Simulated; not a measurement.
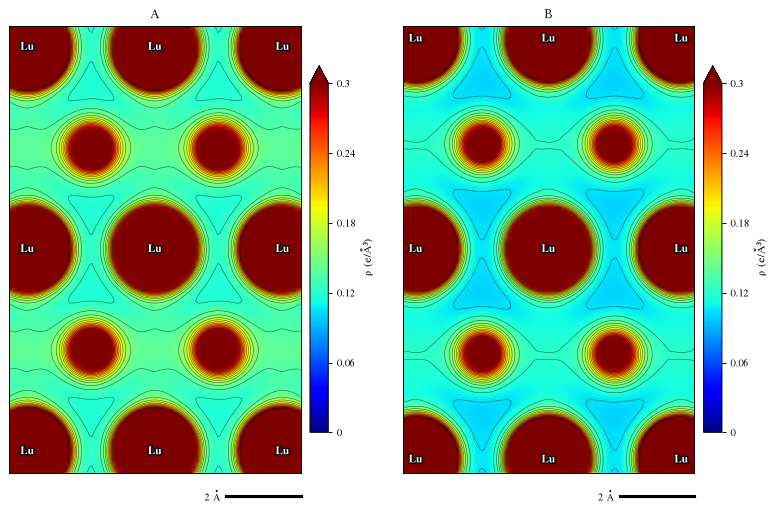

Lu. The valence charge density (pseudo) of two cells that differ in size, on the (010) plane of each (indices in the axes of the calculation cell), at one length scale and on one colour scale: B has 31.3 Å³ an atom and A 27.7.

Theory: Kohn-Sham DFT of a periodic cell, PBE, built-in PAW.

In a PAW calculation such maps are meaningful between the atoms, not at the nuclei.

The larger cell:

```
Lu
1.0
     3.57181    0.00000    0.00000
    -1.78590    3.09327    0.00000
     0.00000    0.00000    5.65977
Lu
2
Cartesian
  1.7859 1.0311 4.2448
  0.0000 2.0622 1.4149
```

The smaller cell: a = 3.432 Å, b = 3.432 Å, c = 5.438 Å, α = 90.00°, β = 90.00°, γ = 120.00°.

### What does the compression do to the bonding and the properties?

From the larger cell to the smaller, one Lu–Lu contact goes from 3.57 to 3.43 Å, and the density at its midpoint from 0.11 to 0.12 e/Å³; the pressure goes from −2.9 to 2.5 GPa.

Of two timed runs behind this (PBE single point; inputs of 2 atoms), the shorter needed 4.6 s of wall time and the longer 5.3 s, on one thread of Intel Xeon at 2.3 GHz. The hosts were shared, so the times are rough. The program was a development build.
